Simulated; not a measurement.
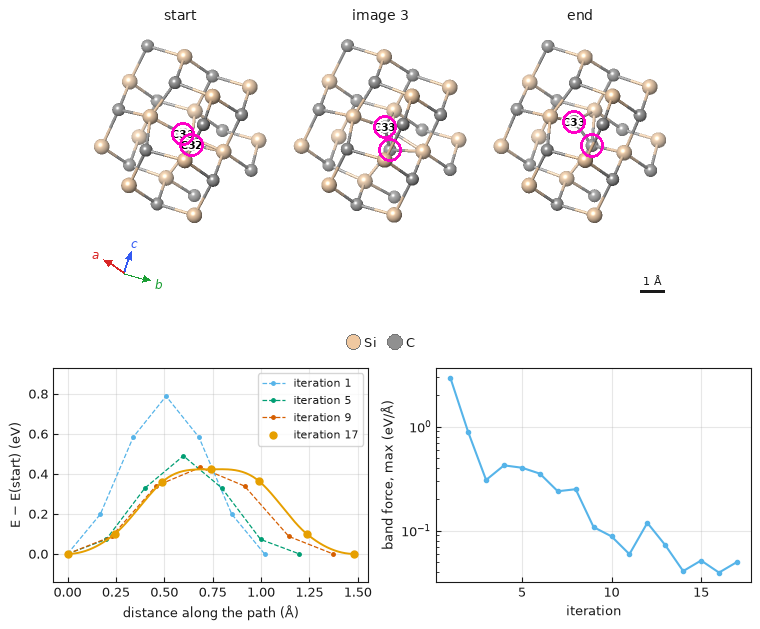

A search for the minimum-energy path of a defect cell of composition Si₁₆C₁₇ (33 atoms in the cell) by the nudged elastic band. Images are numbered from 0 (start) to 6 (end). The plot follows the band through its iterations. The picture is a ball-and-stick view of the atoms within 4.1 Å of the middle of the path, seen from a free direction. The atoms that move most are ringed. Bonds to atoms that aren't drawn are left out.

Theory: DFT PBE, scalar-relativistic, plane waves, PAW. Run with plane-wave cutoff 420 eV; k-point mesh 2 × 2 × 2; Gaussian smearing 0.02 eV; 5 movable images; climbing image.

Q: How did the profile develop, and is the result final?

A: The run is converged, with reservations. The band converged in 17 iterations. The largest component of the band force went from 3 to 0.05 eV/Å. The climbing image converged on the top of the path. Its curvatures weren't checked. The first iteration put the highest image at 0.79 eV. The two ends have the same energy, and the highest point, image 3, lies 0.42 eV above the start.

Limits of the set-up: the k-point mesh may be coarse for a cell with partly filled bands; the periodic images lie only 7.6 Å apart, so the values are limited by the cell's size.

Cost: 120 s on 4 threads of AMD EPYC 9R45 96-Core Processor (Zen 5), on a shared host, peak memory 1.7 GiB.
